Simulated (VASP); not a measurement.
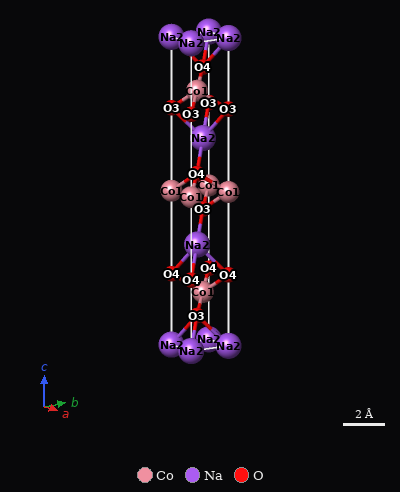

The input geometry (ball-and-stick view of the cell 3 times as large as that of the calculation, set on its symmetry axes, seen slightly off an axis; atoms are numbered from 1 in the order of the input).

## Run report: NaCoO₂, band-structure run (part 1 of 2)

- system: NaCoO₂ (4 atoms in the cell)
- method: Kohn-Sham DFT of a periodic cell, PBE, VASP PAW PBE potentials, minimal, spin-polarised (VASP 6.6.1)

The structure derives from a Materials Project entry.

### OSZICAR
```
N       E                     dE             d eps       ncg     rms          rms(c)
DAV:   1     0.163393342170E+03    0.16339E+03   -0.10456E+04  9368   0.142E+03
DAV:   2    -0.142295682992E+02   -0.17762E+03   -0.16906E+03 11264   0.316E+02
DAV:   3    -0.292240045055E+02   -0.14994E+02   -0.14812E+02 10904   0.109E+02
DAV:   4    -0.294961596477E+02   -0.27216E+00   -0.27186E+00 11496   0.160E+01
DAV:   5    -0.295033260881E+02   -0.71664E-02   -0.71661E-02 11472   0.230E+00    0.241E+01
RMM:   6    -0.304716208011E+02   -0.96829E+00   -0.51241E+01 10700   0.836E+01    0.365E+01
RMM:   7    -0.235345722810E+02    0.69370E+01   -0.14723E+01  9354   0.382E+01    0.994E+00
RMM:   8    -0.236374240446E+02   -0.10285E+00   -0.60807E-01 10651   0.744E+00    0.478E+00
RMM:   9    -0.236598104204E+02   -0.22386E-01   -0.16311E-01 10469   0.420E+00    0.195E+00
RMM:  10    -0.236553439103E+02    0.44665E-02   -0.56242E-02 10535   0.207E+00    0.970E-01
RMM:  11    -0.236566042970E+02   -0.12604E-02   -0.13136E-02 10563   0.126E+00    0.235E-01
RMM:  12    -0.236569622328E+02   -0.35794E-03   -0.44064E-03 11074   0.589E-01    0.141E-01
RMM:  13    -0.236571219341E+02   -0.15970E-03   -0.99933E-04 12107   0.243E-01    0.655E-02
RMM:  14    -0.236571577051E+02   -0.35771E-04   -0.18814E-04 12478   0.107E-01    0.424E-02
RMM:  15    -0.236571766099E+02   -0.18905E-04   -0.38124E-05 11383   0.572E-02    0.146E-02
RMM:  16    -0.236571781370E+02   -0.15271E-05   -0.13248E-05 13647   0.265E-02    0.602E-03
RMM:  17    -0.236571785377E+02   -0.40069E-06   -0.22479E-06 12488   0.110E-02    0.410E-03
RMM:  18    -0.236571786869E+02   -0.14926E-06   -0.34044E-07  8065   0.514E-03    0.199E-03
RMM:  19    -0.236571787291E+02   -0.42139E-07   -0.11593E-07  6875   0.344E-03
   1 F= -.23657179E+02 E0= -.23657176E+02  d E =-.454108E-05  mag=    -0.0000
       N       E                     dE             ncg
DAV:   1     0.235624937911E+05   -0.67651E+05     8640
DAV:   2     0.215296752559E+04   -0.21410E+05    10520
DAV:   3     0.671033406301E+03   -0.14819E+04    10016
DAV:   4     0.646174385270E+03   -0.24859E+02    11088
DAV:   5     0.645483201055E+03   -0.69118E+00    10880
DAV:   6     0.645445169551E+03   -0.38032E-01    12944
DAV:   7     0.645444771460E+03   -0.39809E-03    11096
DAV:   8     0.645444767789E+03   -0.36709E-05    10144
DAV:   9     0.645444767648E+03   -0.14123E-06     7536
DAV:  10     0.645444767595E+03   -0.52913E-07     6880
```

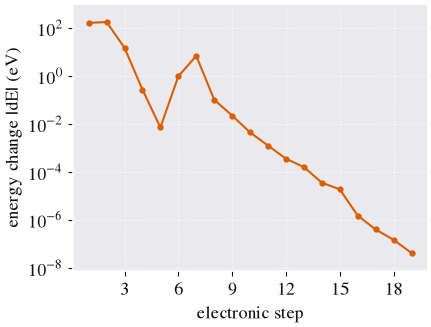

Convergence of the self-consistent field: energy change |dE| against the electronic step. It takes 19 electronic steps. The density is held fixed in the first few steps, and dE rises again when its update begins.

### Parts of OUTCAR
```
SYSTEM = NaCoO2
   EDIFF = 1E-7
   ENCUT = 500
   GGA = PE
   ISIF = 2
   ISMEAR = -1
   ISPIN = 2
   LASPH = .True.
   LORBIT = 11
   LREAL = .False.
   NELM = 150
   PREC = Accurate

 ion  position               nearest neighbor table
   1  0.500  0.500  0.500-   4 1.93   3 1.93   4 1.93   4 1.93   3 1.93   3 1.93   2 3.06   2 3.06
                             2 3.06   2 3.06   2 3.06   2 3.06
   2  0.000  0.000  0.000-   3 2.30   4 2.30   3 2.30   3 2.30   4 2.30   4 2.30   1 3.06   1 3.06
                             1 3.06   1 3.06   1 3.06   1 3.06
   3  0.769  0.769  0.769-   1 1.93   1 1.93   1 1.93   2 2.30   2 2.30   2 2.30
   4  0.231  0.231  0.231-   1 1.93   1 1.93   1 1.93   2 2.30   2 2.30   2 2.30

  LATTYP: Found a trigonal (rhomboedric) cell.
 ALAT       =     5.4088343080
 COS(alpha) =     0.8581071678

  Lattice vectors:

 A1 = (   1.4406845822,   0.8317796313,   5.1466551420)
 A2 = (  -1.4406845822,   0.8317796313,   5.1466551420)
 A3 = (   0.0000000000,  -1.6635592627,   5.1466551420)

Analysis of symmetry for initial positions (statically):
=====================================================================
 Subroutine PRICEL returns:
 Original cell was already a primitive cell.

 Routine SETGRP: Setting up the symmetry group for a
 trigonal (rhombohedral) supercell.

 Subroutine GETGRP returns: Found 12 space group operations
 (whereof 12 operations were pure point group operations)
 out of a pool of 12 trial point group operations.

The static configuration has the point symmetry D_3d.

Analysis of symmetry for dynamics (positions and initial velocities):
=====================================================================
 Subroutine PRICEL returns:
 Original cell was already a primitive cell.

 Routine SETGRP: Setting up the symmetry group for a
 trigonal (rhombohedral) supercell.

 Subroutine GETGRP returns: Found 12 space group operations
 (whereof 12 operations were pure point group operations)
 out of a pool of 12 trial point group operations.

The dynamic configuration has the point symmetry D_3d.

Analysis of structural, dynamic, and magnetic symmetry:
=====================================================================
 Subroutine PRICEL returns:
 Original cell was already a primitive cell.

 Routine SETGRP: Setting up the symmetry group for a
 trigonal (rhombohedral) supercell.

 Subroutine GETGRP returns: Found 12 space group operations
 (whereof 12 operations were pure point group operations)
 out of a pool of 12 trial point group operations.

The overall configuration has the point symmetry D_3d.

 Subroutine INISYM returns: Found 12 space group operations
 (whereof 12 operations are pure point group operations),
 and found     1 'primitive' translations

----------------------------------------------------------------------------------------

                                     Primitive cell

  volume of cell :      37.0044

  direct lattice vectors                    reciprocal lattice vectors
     1.440684582  0.831779631  5.146655142     0.347057230  0.200373585  0.064766984
    -1.440684582  0.831779631  5.146655142    -0.347057230  0.200373585  0.064766984
     0.000000000 -1.663559263  5.146655142     0.000000000 -0.400747170  0.064766984

  length of vectors
     5.408834308  5.408834308  5.408834308     0.405947111  0.405947111  0.405947111

  position of ions in fractional coordinates (direct lattice)
     0.500000000  0.500000000  0.500000000
     0.000000000  0.000000000  0.000000000
     0.769407060  0.769407060  0.769407060
     0.230592940  0.230592940  0.230592940

  ion indices of the primitive-cell ions
   primitive index   ion index
                 1           1
                 2           2
                 3           3
                 4           4

----------------------------------------------------------------------------------------

 KPOINTS: k-points

Automatic generation of k-mesh.
 Grid dimensions read from file:
 generate k-points for:   11   11   11

 Generating k-lattice:

  Cartesian coordinates                     Fractional coordinates (reciprocal lattice)
     0.031550657  0.018215780  0.005887908     0.090909091  0.000000000 -0.000000000
    -0.031550657  0.018215780  0.005887908     0.000000000  0.090909091 -0.000000000
     0.000000000 -0.036431561  0.005887908     0.000000000  0.000000000  0.090909091

  Length of vectors
     0.036904283  0.036904283  0.036904283

  Shift w.r.t. Gamma in fractional coordinates (k-lattice)
     0.000000000  0.000000000  0.000000000

 Subroutine IBZKPT returns following result:
 ===========================================

 Found    146 irreducible k-points:

 Following reciprocal coordinates:
            Coordinates               Weight
  0.000000  0.000000  0.000000      1.000000
  0.090909  0.000000 -0.000000      6.000000
  0.181818  0.000000 -0.000000      6.000000
  0.272727  0.000000  0.000000      6.000000
  0.363636  0.000000  0.000000      6.000000
  0.454545 -0.000000 -0.000000      6.000000
  0.090909  0.090909 -0.000000      6.000000
  0.181818  0.090909 -0.000000     12.000000
  0.272727  0.090909  0.000000     12.000000
  0.363636  0.090909 -0.000000     12.000000
  0.454545  0.090909 -0.000000     12.000000
 -0.454545  0.090909  0.000000     12.000000
 -0.363636  0.090909  0.000000     12.000000
 -0.272727  0.090909 -0.000000     12.000000
 -0.181818  0.090909  0.000000     12.000000
 -0.090909  0.090909  0.000000      6.000000
  0.181818  0.181818 -0.000000      6.000000
  0.272727  0.181818  0.000000     12.000000
  0.363636  0.181818  0.000000     12.000000
  0.454545  0.181818 -0.000000     12.000000
 -0.454545  0.181818  0.000000     12.000000
 -0.363636  0.181818 -0.000000     12.000000
 -0.272727  0.181818 -0.000000     12.000000
 -0.181818  0.181818  0.000000      6.000000
 [... further k-points ...]
   k-points           NKPTS =    146   k-points in BZ     NKDIM =    146   number of bands    NBANDS=     16
   number of dos      NEDOS =    301   number of ions     NIONS =      4
   total plane-waves  NPLWV =  64000
   dimension x,y,z NGX =    40 NGY =   40 NGZ =   40
   dimension x,y,z NGXF=    80 NGYF=   80 NGZF=   80
   ions per type =               1   1   2
   NGX,Y,Z   is equivalent  to a cutoff of  12.29, 12.29, 12.29 a.u.
   NGXF,Y,Z  is equivalent  to a cutoff of  24.59, 24.59, 24.59 a.u.
 SYSTEM =  NaCoO2
   PREC   = accura    normal or accurate (medium, high low for compatibility)
   ISTART =      0    job   : 0-new  1-cont  2-samecut
   ICHARG =      2    charge: 1-file 2-atom 10-const
   ISPIN  =      2    spin polarized calculation?
   LNONCOLLINEAR =      F non collinear calculations
   LSORBIT =      F    spin-orbit coupling
   LASPH  =      T    aspherical Exc in radial PAW
   ENCUT  =  500.0 eV  36.75 Ry    6.06 a.u.   9.86  9.86  9.86*2*pi/ulx,y,z
   NELM   =    150;   NELMIN=  2; NELMDL= -5     # of ELM steps
   EDIFF  = 0.1E-06   stopping-criterion for ELM
   LREAL  =      F    real-space projection
   EDIFFG = 0.1E-05   stopping-criterion for IOM
   NSW    =      0    number of steps for IOM
   IBRION =     -1    ionic relax: 0-MD 1-quasi-New 2-CG
   NFREE  =      0    steps in history (QN), initial steepest desc. (CG)
   ISIF   =      2    stress and relaxation
   ISYM   =      2    0-nonsym 1-usesym 2-fastsym
   POTIM  = 0.5000    time-step for ionic-motion
   TEBEG  =    0.0;   TEEND  =   0.0 temperature during run
   PSTRESS=    0.0 pullay stress
   NELECT =      22.0000    total number of electrons
   NUPDOWN=      -1.0000    fix difference up-down
   EMIN   =  10.00;   EMAX   =-10.00  energy-range for DOS
   EFERMI =   0.00;   METHOD = LEGACY
   ISMEAR =    -1;   SIGMA  =   0.05  broadening in eV -4-tet -1-fermi 0-gaus
   EFERMI_NEDOS =   21; number of points for ismear=-14 and -15
   IALGO  =     68    algorithm
   IMIX   =      4    mixing-type and parameters
     AMIX     =   0.40;   BMIX     =  1.00
     AMIX_MAG =   1.60;   BMIX_MAG =  1.00
  volume/ion in A,a.u.               =       9.25        62.43
  Fermi-wavevector in a.u.,A,eV,Ry     =   1.376569  2.601338 25.782243  1.894941
  Thomas-Fermi vector in A             =   2.501801
   LORBIT       =     11    0 simple, 1 ext, 2 COOP (PROOUT), +10 PAW based schemes
   GGA     = PE    functional components
   LHFCALC =     F    Hartree Fock is set to
   AEXX    =    0.0000 exact exchange contribution
   IVDW    =     0    specifies the selected vdW correction
   LEPSILON=     F    determine dielectric tensor
   LRPA    =     F    only Hartree local field effects (RPA)
 spin polarized calculation
 RMM-DIIS sequential band-by-band and
  energy-cutoff  :      500.00
  volume of cell :       37.00
 maximum number of plane-waves:       956
   NGX = 19   NGY = 19   NGZ = 19

 number of electron      22.0000003 magnetization       0.0001099

 number of electron      22.0000003 magnetization      -0.0000534

 Free energy of the ion-electron system (eV)
  ---------------------------------------------------
  ext. energy  EPLUGINS =         0.00000000
  ---------------------------------------------------
  free energy    TOTEN  =       -23.65717873 eV

  energy without entropy =      -23.65717419  energy(sigma->0) =      -23.65717646

 E-fermi :   6.7150     XC(G=0): -11.4170     alpha+bet :-14.2100

 val. band max:        6.1958737572   @ k =  -0.4545   0.3636   0.3636
 cond. band min:       7.1651667565   @ k =  -0.4545   0.2727   0.2727
 fundamental gap:      0.9692929993
 Fermi energy:         6.7150201245

 spin component 1

 k-point     1 :       0.0000    0.0000    0.0000
  band No.  band energies     occupation
      1     -13.7442      1.00000
      2     -11.9921      1.00000
      3      -0.5166      1.00000
      4       0.9815      1.00000
      5       0.9815      1.00000
      6       3.7826      1.00000
      7       4.0719      1.00000
      8       4.0719      1.00000
      9       5.0014      1.00000
     10       5.0014      1.00000
     11       5.9596      1.00000
     12       8.2272      0.00000
     13       8.2272      0.00000
     14      10.2269      0.00000
     15      14.3774      0.00000
     16      16.4428      0.00000

 k-point     2 :       0.0909    0.0000   -0.0000
  band No.  band energies     occupation
      1     -13.6504      1.00000
      2     -11.9872      1.00000
      3      -0.3852      1.00000
      4       0.8436      1.00000
      5       1.0301      1.00000
      6       3.4508      1.00000
      7       3.7760      1.00000
      8       3.8785      1.00000
      9       5.1708      1.00000
     10       5.2522      1.00000
     11       5.9953      1.00000
     12       8.0024      0.00000
     13       8.1770      0.00000
     14      10.6001      0.00000
     15      14.7336      0.00000
     16      16.5997      0.00000
```

Command: `mpirun -np 1 vasp_std > vasp.out`.
